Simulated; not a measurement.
## Energy of SiO₂ along a strain of the cell

System: SiO₂ (Cmcm, 18 atoms in the cell).
Method: DFT PBEsol, scalar-relativistic, plane waves, PAW, no spin polarisation.

The 6 runs differ only in the geometry, by a strain of the cell at fixed fractional positions. Against run 3, the strain is εxx = η. The structure derives from a Materials Project entry.

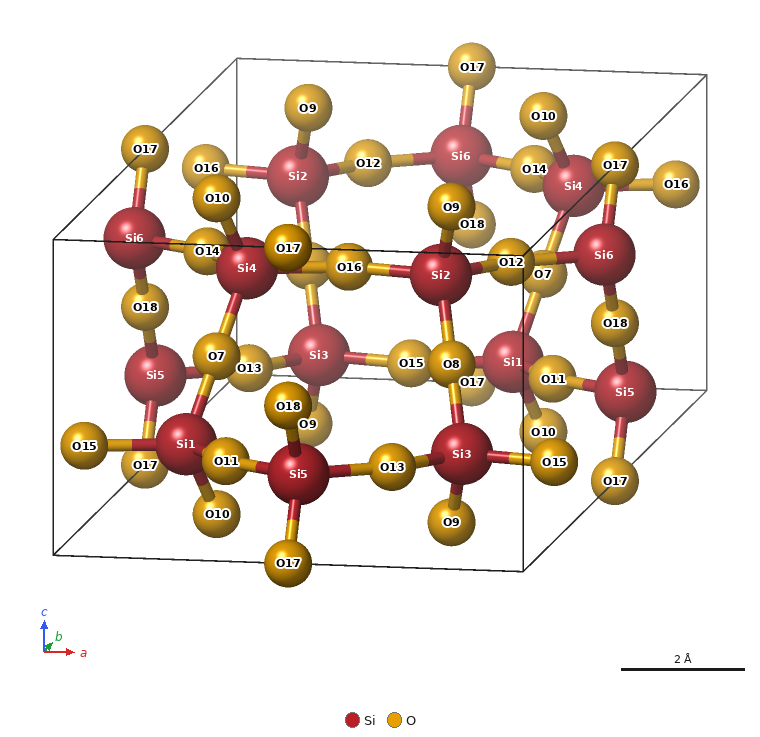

Figure 1. The structure of run 3 (ball-and-stick view of the cell 2 times as large as that of the calculation, set on its symmetry axes, seen slightly off an axis; atoms are numbered from 1 in the order of the input). An atom can appear more than once, as a periodic image.

## Input of run 3
```yaml
crystal:
  lattice:
    - [3.9065999555, -8.1284566593, 0.0]
    - [3.9065999555, 8.1284566593, 0.0]
    - [0.0, 0.0, 5.2514179063]
  atoms:
    - { symbol: Si, position: [0.0102808395, 0.4026121463, 0.25] }
    - { symbol: Si, position: [0.4026121463, 0.0102808395, 0.75] }
    - { symbol: Si, position: [0.5973878537, 0.9897191605, 0.25] }
    - { symbol: Si, position: [0.9897191605, 0.5973878537, 0.75] }
    - { symbol: Si, position: [0.4430221731, 0.5569778269, 0.25] }
    - { symbol: Si, position: [0.5569778269, 0.4430221731, 0.75] }
    - { symbol: O, position: [0.0, 0.5, 0.5] }
    - { symbol: O, position: [0.5, 0.0, 0.5] }
    - { symbol: O, position: [0.5, 0.0, 0.0] }
    - { symbol: O, position: [0.0, 0.5, 0.0] }
    - { symbol: O, position: [0.2099831976, 0.4362740928, 0.25] }
    - { symbol: O, position: [0.4362740928, 0.2099831976, 0.75] }
    - { symbol: O, position: [0.5637259072, 0.7900168024, 0.25] }
    - { symbol: O, position: [0.7900168024, 0.5637259072, 0.75] }
    - { symbol: O, position: [0.8307346196, 0.1692653804, 0.25] }
    - { symbol: O, position: [0.1692653804, 0.8307346196, 0.75] }
    - { symbol: O, position: [0.5, 0.5, 0.0] }
    - { symbol: O, position: [0.5, 0.5, 0.5] }
basis:
  ecutwfc: 420
kpoints:
  mp_grid: { grid: [4, 4, 4] }
hamiltonian:
  xc: pbesol
scf:
  occupations: { method: gaussian, width: 0.05 }
output:
  forces: true
  stress: true
  eigenvalues: true
```

Command:
```bash
dft run input.yaml --threads 4 --pin off --max-ram 9216MiB --backend cpu --events-out ev --progress --plain --runs-dir out
```

Run 2 differs from it as follows:
```diff
-    - [3.9065999555, -8.1284566593, 0.0]
-    - [3.9065999555, 8.1284566593, 0.0]
+    - [3.6241951395, -8.1284566593, 0.0]
+    - [3.6241951395, 8.1284566593, 0.0]
```

## Results, with one run withheld

```tsv
run	strain parameter η (%)	free energy per atom, from the lowest run given (meV)	pressure (GPa)	gap on the mesh (eV)
1	−10.8434	92.66	13.59	5.52
2	−7.2289	?	?	?
3	0.0000	0.00	−4.63	5.31
4	7.2289	148.45	−10.93	4.30
5	9.0313	201.20	−12.03	3.97
6	10.8434	259.00	−12.98	3.63
```

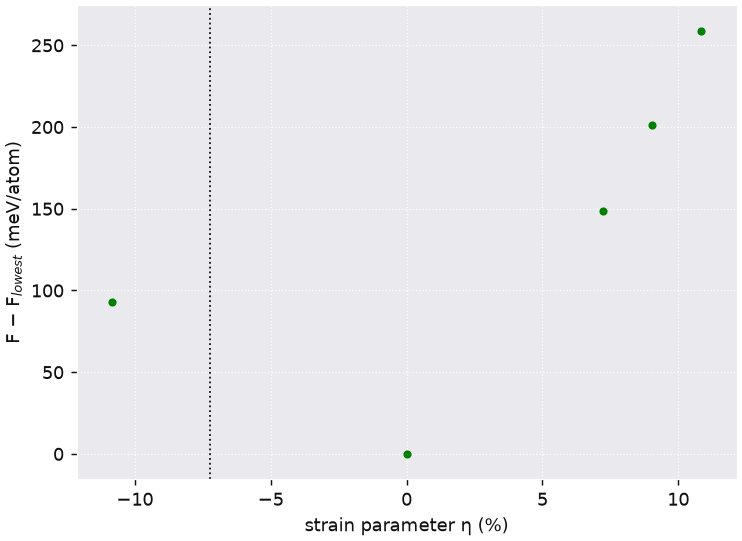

Figure 2. Free energy per atom of the runs given; the dotted line marks run 2.

Fit the runs given and predict run 2.

A cubic polynomial in the coordinate, fitted to the 5 runs given, misses them by at most 0.17 meV per atom. With x = η − 3.2520, it reads F = 51.64 + 20.076 x + 1.1899 x² − 0.031276 x³ (meV per atom). At run 2 it gives 7.94 meV per atom, and the run itself gives 4.12. The fit has its minimum at η = −3.4258 %. The fit misses that run by 3.82 meV per atom. The gap on the mesh lies between 3.63 eV (run 6) and 5.56 eV (run 2); run 2 has 5.56 eV. These are gaps of this functional on this mesh, which can miss the band edges; they aren't the measured gap.

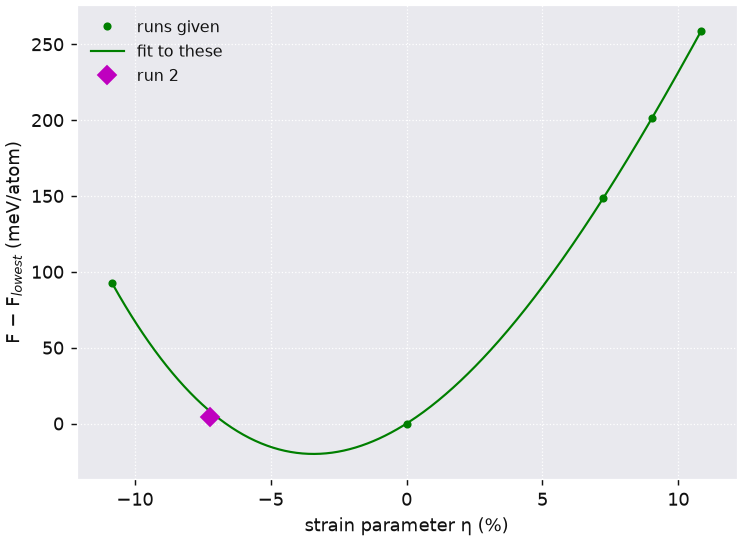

Figure 3. The fit and the withheld run.

## Output, shortened to warnings, some set-up lines, iterations and results (run 2)
```
Basis set: ecut = 420 eV, 6031 PW (Γ), exchange–correlation on 120×120×72 points (8 copies of the dense FFT grid, shifted against one another)
Symmetry: 8 space group operations
k-points: 21 of 64
Initial density: superposition of atomic densities (neutral atoms: chi_scale 0, normalization atom), corrected by the library's trained network
[...]
SCF iter   1: F=—  HF=-10479.097988 eV  |F-HF|=—  |Δ(HF+E_count)|=         —  Δρ=1.07e-2  dr2=2.65e-1  ethr=1.77e-3  ⟨swp⟩=6.8  Hψ=7108  notcnv=0  defer=90
SCF iter   2: F=—  HF=-10479.022434 eV  |F-HF|=—  |Δ(HF+E_count)|=   7.56e-2  Δρ=1.61e-3  dr2=2.75e-3  ethr=2.76e-4  ⟨swp⟩=2.9  Hψ=2526  notcnv=0  defer=246
SCF iter   3: F=—  HF=-10479.022936 eV  |F-HF|=—  |Δ(HF+E_count)|=   5.03e-4  Δρ=6.16e-4  dr2=5.51e-4  ethr=2.87e-6  ⟨swp⟩=2.0  Hψ=2122  notcnv=0  defer=57
SCF iter   4: F=—  HF=-10479.023359 eV  |F-HF|=—  |Δ(HF+E_count)|=   4.23e-4  Δρ=2.01e-4  dr2=9.09e-5  ethr=5.74e-7  ⟨swp⟩=2.0  Hψ=1885  notcnv=0  defer=57
SCF iter   5: F=—  HF=-10479.023121 eV  |F-HF|=—  |Δ(HF+E_count)|=   2.38e-4  Δρ=3.07e-5  dr2=2.31e-6  ethr=9.47e-8  ⟨swp⟩=2.0  Hψ=2047  notcnv=0  defer=57
SCF iter   6: F=—  HF=-10479.023123 eV  |F-HF|=—  |Δ(HF+E_count)|=   1.80e-6  Δρ=8.37e-6  dr2=1.26e-7  ethr=2.40e-9  ⟨swp⟩=2.0  Hψ=2125  notcnv=0  defer=57
SCF iter   7: F=-10479.023123 eV  HF=-10479.023123 eV  |F-HF|=8.37e-11  |Δ(HF+E_count)|=   1.31e-7  Δρ=1.81e-6  dr2=8.18e-9  ethr=1.04e-10  ⟨swp⟩=11.6  Hψ=5335  notcnv=0
SCF 1 converged in 7 iterations: F = -10479.023123 eV  dr2 = 8.18e-9
SCF converged after 7 iterations
Free energy (F): -10479.023123 eV
Harris-Foulkes:  -10479.023123 eV  (|F-HF|=8.37e-11)
Internal energy: -10479.023123 eV  (E = F + TS)
E sigma→0 (E₀):  -10479.023123 eV
Fermi energy:    2.791314 eV
--- Per-component energies (eV) ---
  E_band       = -687.283897
  E_kinetic    = 2422.709229
  E_local      = -8802.980149  (includes V_loc(G=0)·N_el)
  E_nonlocal   = 731.215950
  E_hartree    = 3420.446200
  E_xc         = -1211.896516
  E_vxc        = -1415.105618  (∫ρ·V_xc dr)
  E_paw        = -4839.834243  (= ΣΔE_a)
  E_vpaw       = -464.044168  (= ΣTr[D̂ρ^β])
  E_aug_tail   = 0.031384  (compensation charges beyond the density's cutoff)
  E_ewald      = -2199.327798
  E_core_change = 0.612819  (= ΣΔE_core)
  E_smearing   = -0.000000  (= −TS)
  E_closure    = -0.000000  (closes the sum)
  Σ components = -10479.023123   (vs F -10479.023123, Δ=0.00e0)
--- Forces (eV/Å), atoms counted from 1 ---
  atom   1  Si     1.52942966     0.79931891     0.00000000
  atom   2  Si     1.52942966    -0.79931891     0.00000000
  atom   3  Si    -1.52942966     0.79931891     0.00000000
  atom   4  Si    -1.52942966    -0.79931891     0.00000000
  atom   5  Si     0.00000000    -1.56714749     0.00000000
  atom   6  Si    -0.00000000     1.56714749     0.00000000
  atom   7  O     -0.00000000     0.00000000     0.00000000
  atom   8  O      0.00000000    -0.00000000    -0.00000000
  atom   9  O      0.00000000     0.00000000     0.00000000
  atom  10  O     -0.00000000     0.00000000    -0.00000000
  atom  11  O     -0.87678246     0.36081613     0.00000000
  atom  12  O     -0.87678246    -0.36081613     0.00000000
  atom  13  O      0.87678246     0.36081613     0.00000000
  atom  14  O      0.87678246    -0.36081613     0.00000000
  atom  15  O      0.00000000    -0.95747478     0.00000000
  atom  16  O     -0.00000000     0.95747478     0.00000000
  atom  17  O     -0.00000000    -0.00000000     0.00000000
  atom  18  O      0.00000000    -0.00000000     0.00000000
  max |Σ_I F_I| component: 2.22e-16 eV/Å
--- Stress (GPa, compression-positive) ---
       13.120314       0.000000       0.000000
        0.000000       4.082700      -0.000000
        0.000000      -0.000000       0.671440
  P = ⅓ Tr σ = 5.9582 GPa (59.582 kbar)
```

Time and hardware: 6 timed runs behind this (PBEsol single point; inputs of 18 atoms) needed 7.1 to 9.1 s of wall time each (median 8.4 s), on 4 threads of Arm Neoverse V2. The hosts were shared, and the program was a development build.
